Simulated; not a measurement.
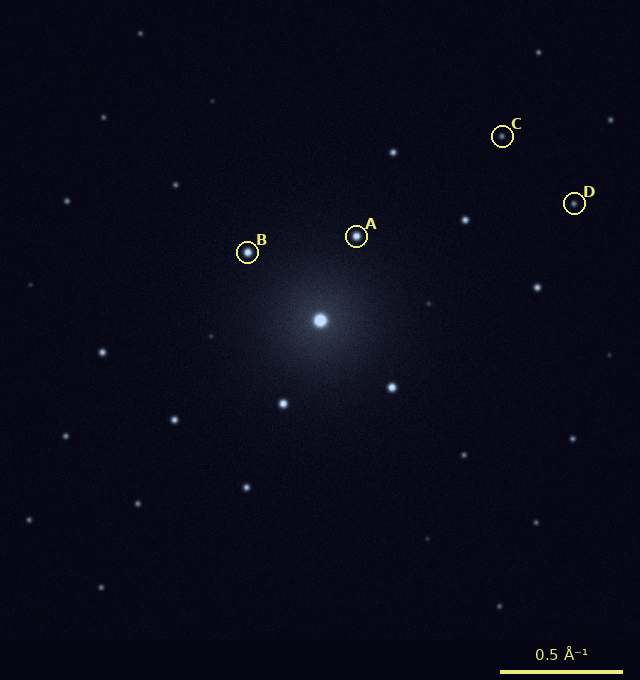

The pattern is a kinematic simulation for 80 kV electrons (no multiple scattering; isotropic B = 0.5 Å²). The zone axis points towards the electron source and the pattern is seen from the source side.

Crystal: ScCuO2, space group P6_3/mmc (No. 194), a = 3.170 Å, c = 11.304 Å (hexagonal axes). Structure: the end point of a relaxation (final pressure about 5 GPa) with DFT, PAW plane waves, r2scan.

Spot A is indexed 0 -1 1 and spot B 1 -1 -2.

Q: Give hkl for C, D.

A: C = 3A − B = -1 -2 5 (d = 0.943 Å). D = 3A − 2B = -2 -1 7 (d = 0.873 Å).

Q: Give [uvw].

A: The cross product of A and B is parallel to [311]; every spot obeys hu + kv + lw = 0.

Q: What are the spacings of A and B and the angle between them?

A: d(A) = 2.668 Å, d(B) = 2.470 Å, and the angle is 70.5°.

Timing: the run behind this (8 atoms in its input) needed 4 min (wall time) on 2 threads of Arm Neoverse N1, with a peak memory of 0.8 GiB. The host was shared with other jobs. The program was a development build.
